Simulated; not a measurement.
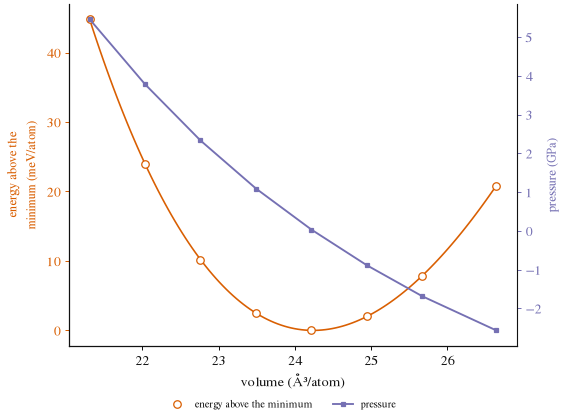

The figure shows the energy above the minimum and pressure against volume for Ba₂HN, space group R-3m (No. 166).

Cell as given: a = 7.293 Å, b = 7.293 Å, c = 7.293 Å, α = 32.02°, β = 32.02°, γ = 32.02°; 4 atoms.

Method: third-order Birch-Murnaghan fit to density functional energies at scaled volumes of the given relaxed cell, shape and atoms relaxed at each volume (as far as symmetry leaves them free); energies count from the fitted minimum; plane waves with PAW datasets, Γ-centred k mesh. Level: PBE, no spin polarisation.

```csv
setting,value
wave cutoff,420 eV
k mesh,9×9×9
occupations,Gaussian
smearing width,0.02 eV
```

**Give the fitted equation-of-state parameters.**

A third-order Birch–Murnaghan fit gives V0 = 24.24 Å³/atom, B0 = 32.9 GPa and B′ = 4.0.

**Read off the course of the pressure.**

It falls from 5.46 GPa at volume 21.311 Å³/atom to −2.57 GPa at 26.639 Å³/atom, and changes sign near 24.24 Å³/atom.

Caveats: odd k mesh can miss points on the zone edge.

Wall time of the runs with 4 atoms in the input, where recorded: PBE fixed-volume relaxation (7 runs), 31 to 48 s each; PBE cell relaxation, 46 s. They ran on one thread of Arm Neoverse V2. The times give a sense of scale, and aren't a controlled comparison. The hosts were shared, so the times are rough. The program was a development build.
